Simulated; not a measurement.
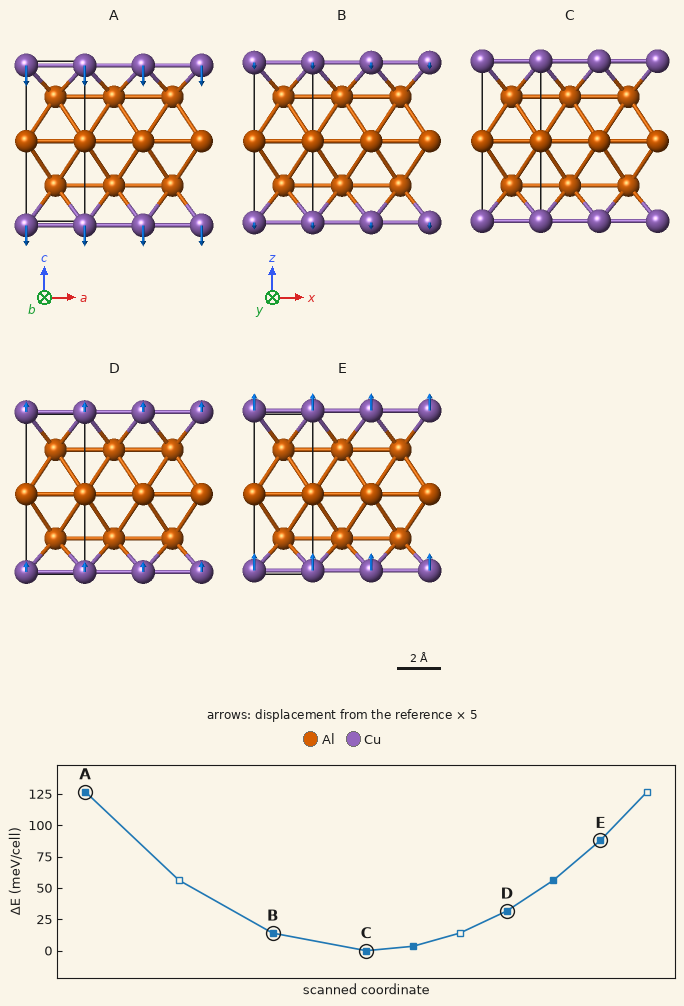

Frames of a one-coordinate scan of a crystal of Al3Cu (P4/mmm). Hollow markers are points alike by symmetry, not computed again. Style: ball-and-stick. Shown: the cell of the calculation, repeated 3 × 3 × 1 with one cell outlined, along the b axis. Blue arrows: displacements from the reference.

Computed with DFT r2SCAN, scalar-relativistic, plane waves, PAW. Settings: plane-wave cutoff 500 eV; k-point mesh 18 × 18 × 6; occupations gaussian; smearing width 0.15 eV; no spin polarisation. Energies (free energies at the smearing named) are counted from the relaxed crystal.

Question: Which coordinate changes from frame to frame?

Answer: The Cu atom (one in each cell of 4 atoms) is moved along Cartesian [0 0 1], all else fixed. In the frames the displacement is −0.20 Å (A), −0.0667 Å (B), 0.00 Å (C), 0.10 Å (D), 0.1667 Å (E). Of the computed points the lowest is at the displacement 0.00 Å, 0.0 meV/cell. At the ends of the scan the energy is 126.8 meV/cell (−0.20 Å) and 126.8 meV/cell (0.20 Å). The curvature at zero is about 6.3 eV/Å². The well is symmetric. At the highest point the shortest interatomic distance is 2.46 Å, against 2.59 Å in the reference. The distortion takes the space group from P4/mmm to P4mm.

Time and hardware: 6 of the runs behind this (r2SCAN single point; inputs of 4 atoms) took 14 to 49 s of wall time each (median 19 s), on 1 to 2 threads of AMD EPYC 9R45 (Zen 5) or Intel Xeon at 2.5 GHz (Skylake/Cascade Lake). The hosts were shared with other jobs. The program was a development build.
